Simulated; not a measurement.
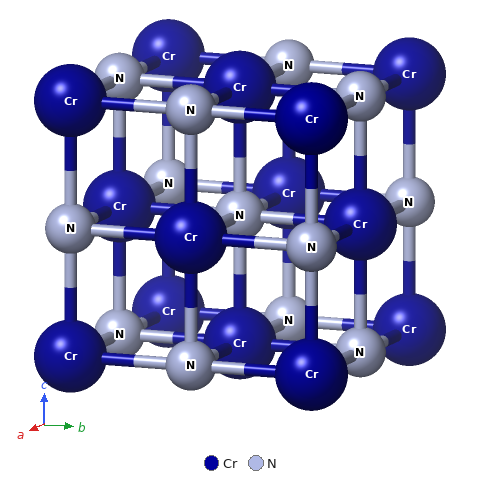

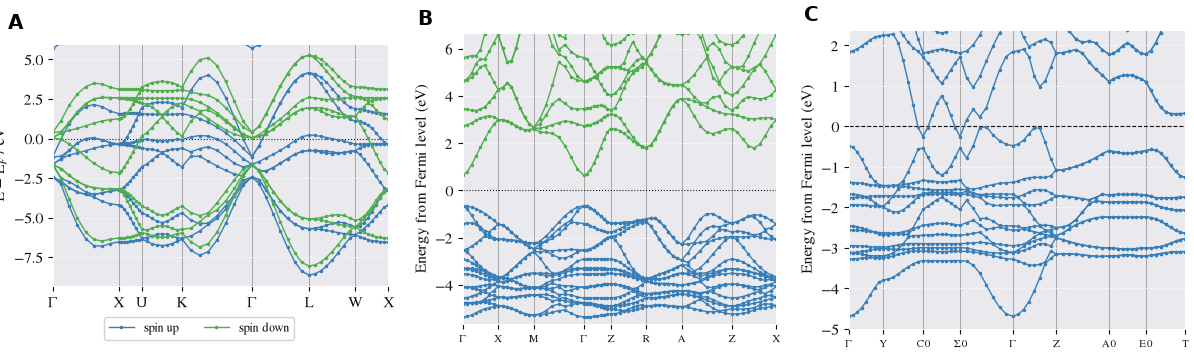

The first picture shows a structure, the second three computed band structures of different materials (energies from the Fermi level, put mid-gap where there is a gap). The structure was calculated with DFT, PBE, all-electron PAW with datasets made for the crystal, scalar-relativistic, spin-polarised.

**Which plot belongs to the structure shown?**

A. The structure is CrN, space group Fm-3m (No. 225), 2 atoms in the cell, and the calculation gives a metal. The others: B is AgI, space group P4/nmm, 4 atoms in the cell (PBE, gap 1.3 eV); C is SrPd, space group Cmcm, 4 atoms in the cell (r2SCAN, metal).

Time and hardware: 3 timed runs behind this (inputs of 2 to 4 atoms) took 30 s to 2.6 min of wall time each, on one thread (processor not recorded). The program was a development build.
